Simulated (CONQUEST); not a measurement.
**Energy of LiPd along an even scaling of the cell**

System: LiPd (P-6m2, 4 atoms in the cell).
Method: Kohn-Sham DFT of a periodic cell, PBE, PseudoDojo NC PBE, no spin polarisation (CONQUEST 1.3).

The 7 runs differ only in the geometry, by an even scaling of the cell at fixed fractional positions. The structure derives from an entry of the Crystallography Open Database.

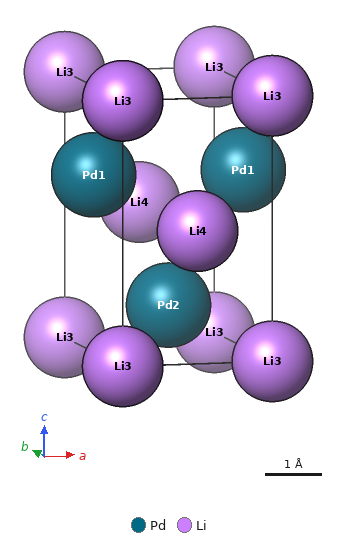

Figure 1. The structure of run 4 (spheres-only view of the cell of the calculation, seen slightly off an axis; atoms are numbered from 1 in the order of the input).

### Input of run 4
```
IO.Title LiPd
IO.Coordinates coords.dat
IO.FractionalAtomicCoords T
IO.Iprint 2
IO.Iprint_init 1
General.NumberOfSpecies 2
General.PseudopotentialType hamann
AtomMove.TypeOfRun static
AtomMove.FullStress T
Grid.PointsAlongX 32
Grid.PointsAlongY 40
Grid.PointsAlongZ 48
DM.SolutionMethod diagon
Diag.MPMesh T
Diag.GammaCentred T
Diag.MPMeshX 10
Diag.MPMeshY 7
Diag.MPMeshZ 6
Diag.kT 0.00183747
minE.SCTolerance 1e-6
SC.MaxIters 100
IO.AtomChargeOutput T
%block ChemicalSpeciesLabel
1 106.420 Pd
2 6.940 Li
%endblock
```

Command:
```bash
OMP_NUM_THREADS=1 Conquest
```

Lattice vectors (Å) and fractional positions of run 4:
```
   2.767300    0.000000    0.000000
   0.000000    4.130600    0.000000
   0.000000    0.000000    4.793104
Pd  0.000000  0.500000  0.666667
Pd  0.500000  0.500000  0.166667
Li  0.000000  0.000000  0.000000
Li  0.500000  0.000000  0.500000
```

Run 3 has the same physical settings and fractional positions; its lattice vectors (Å) are:
```
   2.748727    0.000000    0.000000
   0.000000    4.102877    0.000000
   0.000000    0.000000    4.760935
```

### Results, with one run withheld

| run | volume per atom (Å³) | free energy per atom, from the lowest run given (meV) | pressure (GPa) |
| --- | --- | --- | --- |
| 1 | 12.875 | 46.34 | 11.51 |
| 2 | 13.149 | 29.36 | 8.49 |
| 3 | 13.423 | ? | ? |
| 4 | 13.697 | 7.78 | 4.31 |
| 5 | 13.971 | 1.97 | 2.39 |
| 6 | 14.245 | 0.00 | 0.23 |
| 7 | 14.519 | 0.71 | −1.08 |

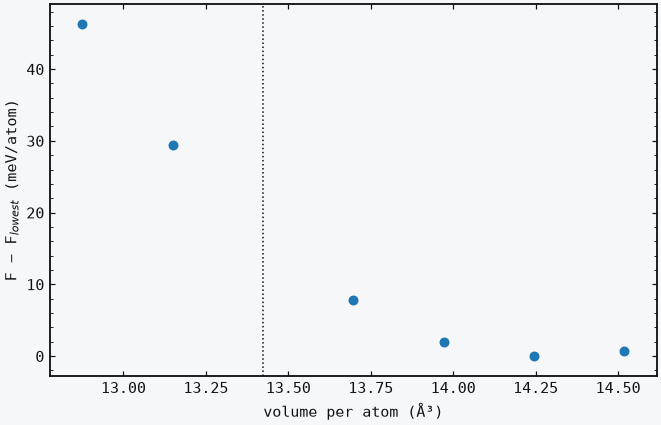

Figure 2. Free energy per atom of the runs given; the dotted line marks run 3.

Estimate the energy of run 3 from the others.

A cubic polynomial in V^(−2/3) (the Birch–Murnaghan form), fitted to the 6 runs given, misses them by at most 0.18 meV per atom. With x = V^(−2/3) − 0.17447 Å⁻², it reads F = 6.9861 + 2959.6 x + 3.0234e+05 x² − 9.3164e+05 x³ (meV per atom). At run 3 it gives 16.63 meV per atom, and the run itself gives 16.80. The slope of the fit gives a pressure −dF/dV of 6.34 GPa there, and the run prints 6.28 GPa. The two needn't agree exactly: the fit is approximate, and the printed stress is taken on a finite basis. The fit has its minimum at 14.307 Å³ per atom, where V d²F/dV² gives 90.5 GPa. Cell shape and fractional positions are held, so this is the stiffness under even scaling; the relaxed bulk modulus wasn't computed.

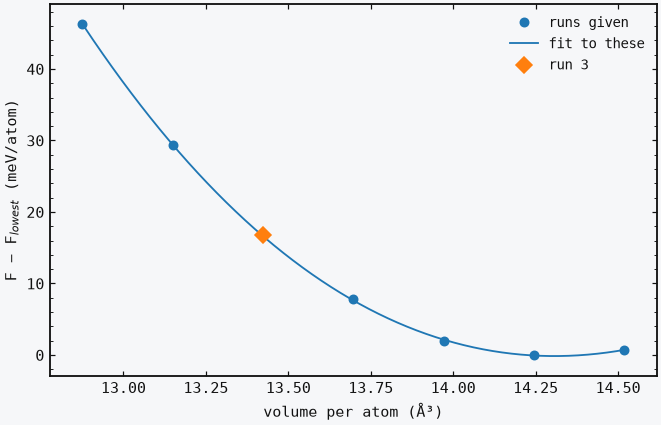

Figure 3. The fit and the withheld run.

### Some lines of the output (run 3)
```
[...]
          DFT Total Energy                 :      -285.455243258312635 Ha
          Free Energy (E-TS)               :      -285.456126623573766 Ha
          DFT Total Energy                 :      -285.454736692931306 Ha
          Free Energy (E-TS)               :      -285.455966169844203 Ha
          DFT Total Energy                 :      -285.455316981975784 Ha
          Free Energy (E-TS)               :      -285.455955206778924 Ha
          DFT Total Energy                 :      -285.455346421921092 Ha
          Free Energy (E-TS)               :      -285.455954673460496 Ha
          DFT Total Energy                 :      -285.455346495593858 Ha
          Free Energy (E-TS)               :      -285.455954416050645 Ha
          DFT Total Energy                 :      -285.455346388588566 Ha
      | Free Energy as E-TS      =      -285.455954416050645 Ha
      |* DFT total energy        =      -285.455346388588566 Ha
    force: Average pressure:      6.28106719 GPa
```

Notes: With a small basis of atomic orbitals these values can differ much from converged plane-wave results.

Run times: 7 timed runs behind this (PBE equation of state) took 91 s to 2 min of wall time each (median 2 min), on one thread of AMD EPYC 9R45 (Zen 5). The hosts were shared, so the times are rough.
